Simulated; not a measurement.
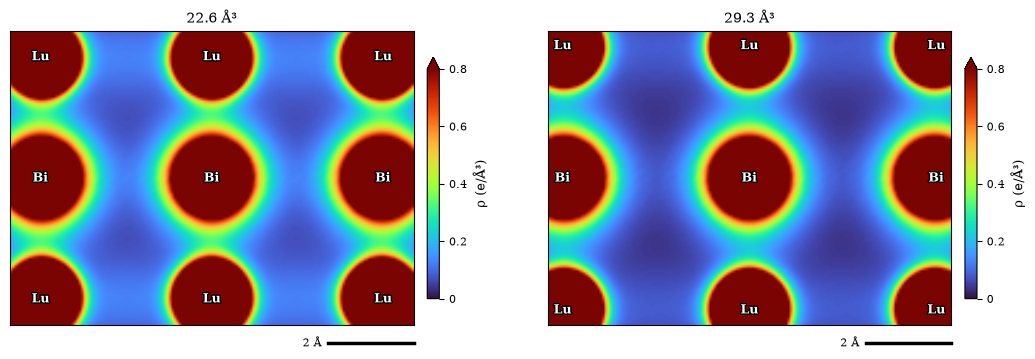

LuBi. The valence charge density (pseudo) of cells scaled evenly to different volumes (given per atom above each panel), on the (11̄0) plane of each (indices in the axes of the cell below), at one length scale and on one colour scale.

A structure from a database of computed crystals, not necessarily the ambient phase.

Computed with Kohn-Sham DFT of a periodic cell, PBE, built-in PAW.

In a PAW calculation such maps are meaningful between the atoms, not at the nuclei.

The largest cell:

```
CELL_PARAMETERS angstrom
0.00000 3.08386 3.08386
3.08386 0.00000 3.08386
3.08386 3.08386 0.00000
ATOMIC_POSITIONS crystal
Bi 0.00000 0.00000 0.00000
Lu 0.50000 0.50000 0.50000
```

| volume (Å³/atom) | Lu–Bi contact in the plane (Å) | ρ at its midpoint (e/Å³) | pressure (GPa) | 
| --- | --- | --- | --- |
| 22.57 | 2.826 | 0.338 | 30.0 | 
| 28.08 | 3.040 | ? | ? | 
| 29.33 | 3.084 | 0.238 | 2.0 | 

### Estimate the missing row, and compare with the calculation.

Over the known rows ln ρ falls by 1.36 per Å of Lu–Bi distance (the line through the two), which gives 0.253 e/Å³ at 3.040 Å; the calculation gives 0.252 e/Å³. For the pressure, a straight line in volume between the neighbouring rows gives 7.2 GPa; the calculation gives 5.0, lower because pressure rises ever faster on compression.

Cost: 3 timed runs behind this (PBE cell relaxation; inputs of 2 atoms) took 5.6 to 8.8 s of wall time each, on 2 threads of Arm Neoverse V2. Launch command: `dft run input.yaml --threads 2 --pin off --max-ram 5632MiB --backend cpu --events-out ev --progress --plain --runs-dir out`. The hosts were shared with other jobs. The program was a development build.
